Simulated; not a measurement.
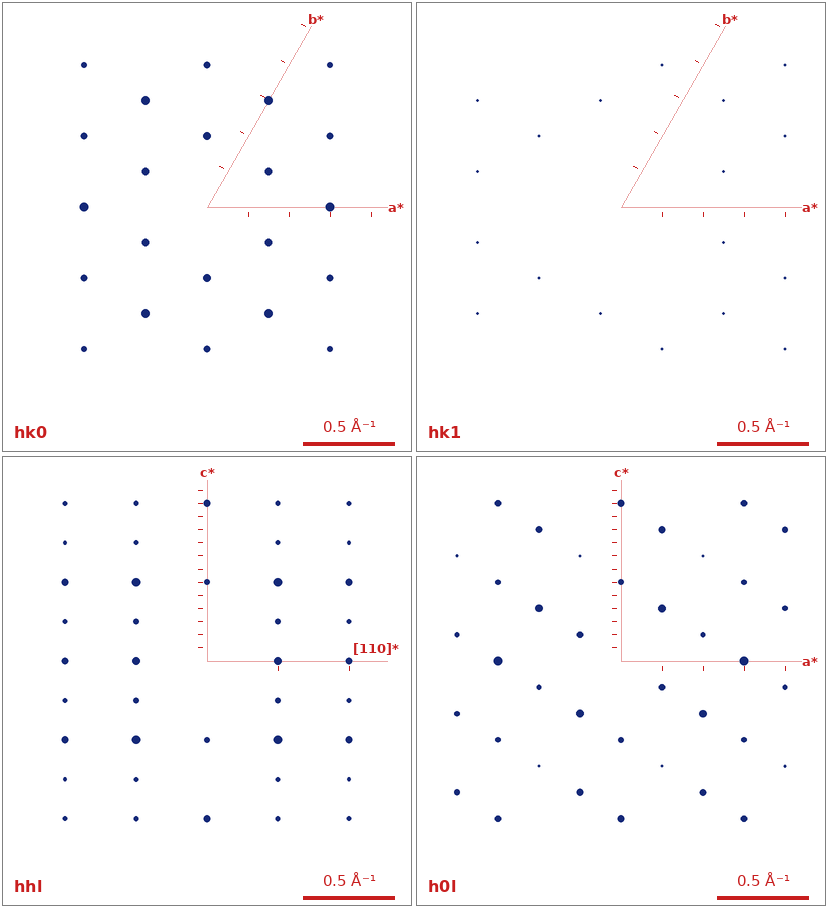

Four undistorted layers of reciprocal space, calculated for a single crystal (X-rays, kinematic |F|², B = 0.5 Å²). Tick marks count the reciprocal lattice steps of the conventional cell along each axis.

The compound is Ti2O3. Structure: coordinates from a relaxation with DFT r2SCAN, scalar-relativistic, plane waves, PAW.

> Read the reciprocal cell and give the direct cell.

a* = 0.227, b* = 0.227, c* = 0.073 Å⁻¹, γ* = 60°; the cell is trigonal with a = 5.09 Å, c = 13.77 Å (hexagonal axes).

> Which reflection conditions do the layers show?

Reflections are present only under these conditions. hkl: −h + k + l = 3n; hk0: −h + k = 3n; h0l: l = 2n, 2h + l = 3n; hhl: l = 3n; 00l: l = 6n. The lattice is rhombohedrally centred (R).

> Which space groups fit?

The intensities have Laue symmetry -3m (the hk0 layer shows 6mm, hk1 shows 3m). With these conditions the candidates are R3c (No. 161), R-3c (No. 167). Diffraction geometry alone does not choose among them; the structure has R-3c.

Cost: the r2SCAN cell relaxation behind this (10 atoms in its input) took 1.7 min (wall time) on 4 threads of Intel Xeon 6975P-C (Granite Rapids), with a peak memory of 1.4 GiB. The host was shared with other jobs. The program was a development build.
